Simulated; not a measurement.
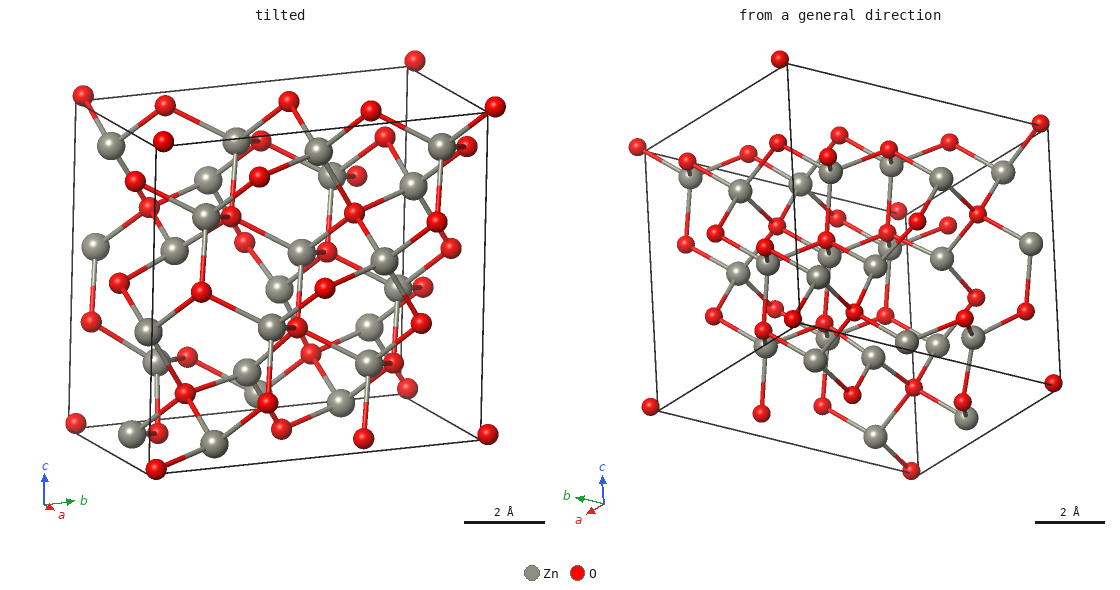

Shown here is a ball-and-stick view of the crystal, taken slightly off an axis and from a general direction. The supercell is drawn as a box. The host is ZnO, in a cell of 48 sites, and the cell carries a charge of +1.

What defect is present?

An oxygen vacancy. Around the empty site lie four Zn at about 2.2 Å.

Computational set-up: DFT PBE, scalar-relativistic, plane waves, PAW, cutoff 420 eV, Brillouin-zone sampling on a 3×3×3 mesh, Gaussian smearing of 0.01 eV, collinear spins.

Does the cell have a net magnetic moment?

Yes, a net moment of 0.5 μB per cell in this solution, though bands are partly filled on the k-mesh, so it needn't be a moment of the defect.

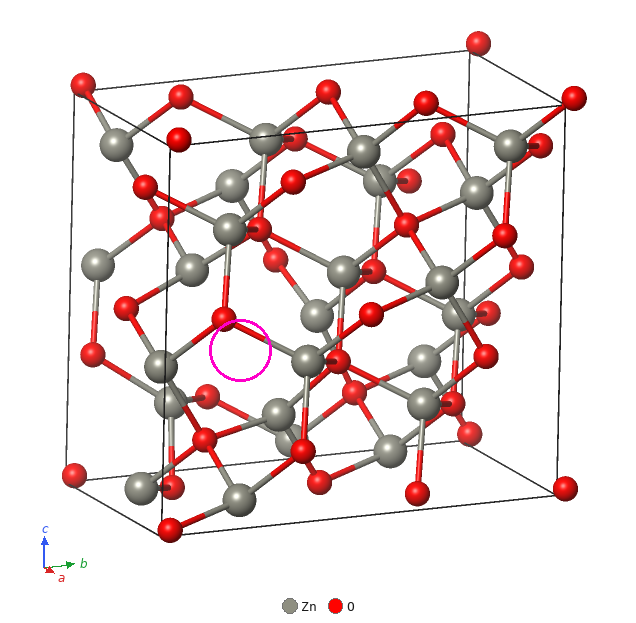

The same cell with a ring at the defect's site.

The atoms were relaxed in the host's cell with DFT PBE, scalar-relativistic, plane waves, PAW.

Time and hardware: the PBE relaxation behind this (47 atoms in its input) took 4.6 min on 4 threads of Arm Neoverse V1, with a peak memory of 3.8 GiB. The machine was shared, so the time is rough. The program was a development build.
